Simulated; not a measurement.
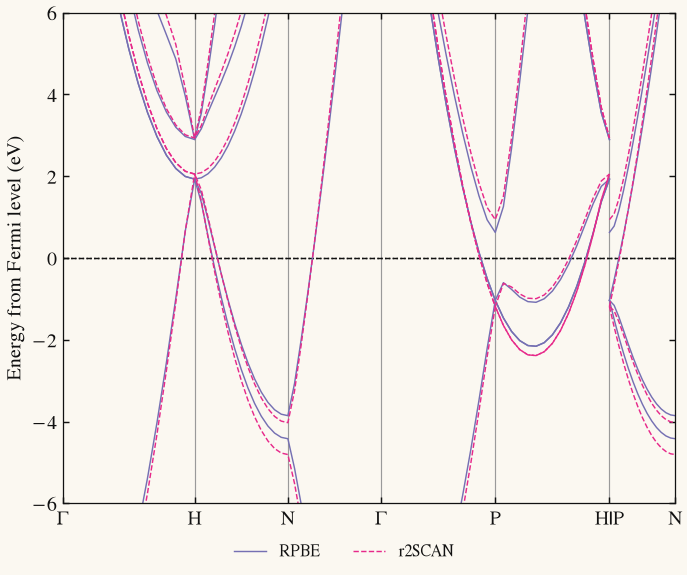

Band structures of bcc Al, space group Im-3m, 1 atom in the primitive cell (cubic a = 3.182 Å), by two methods on the same cell. Each is counted from its own Fermi level.

Q: What changes from one method to the other?

A: Both give a metal. Levels within 1 eV of the Fermi level in either run differ by 0.10 eV on average and by 0.31 eV at most (at P). Filled levels 1 to 5 eV under it lie 0.21 eV deeper on average in r2SCAN than in RPBE.

Settings. RPBE: built-in PAW, no spin polarisation, no spin-orbit coupling, 12×12×12 k mesh, 420 eV cutoff, Fermi-Dirac smearing of 0.05 eV. r2SCAN: built-in PAW, no spin polarisation, no spin-orbit coupling, 12×12×12 k mesh, 500 eV cutoff, Fermi-Dirac smearing of 0.05 eV.

Bands are joined in order of energy. The cell is at 5 GPa in RPBE and 0 GPa in r2SCAN. The PAW data sets were made with another functional. This isn't the form of Al at room conditions, which is fcc.

Wall time of the runs: RPBE band structure, 0.51 s; r2SCAN band structure, 1.2 s. They ran on 2 threads of Arm Neoverse V2. This isn't a like-for-like benchmark. The hosts were shared, so the times are rough. The program was a development build.
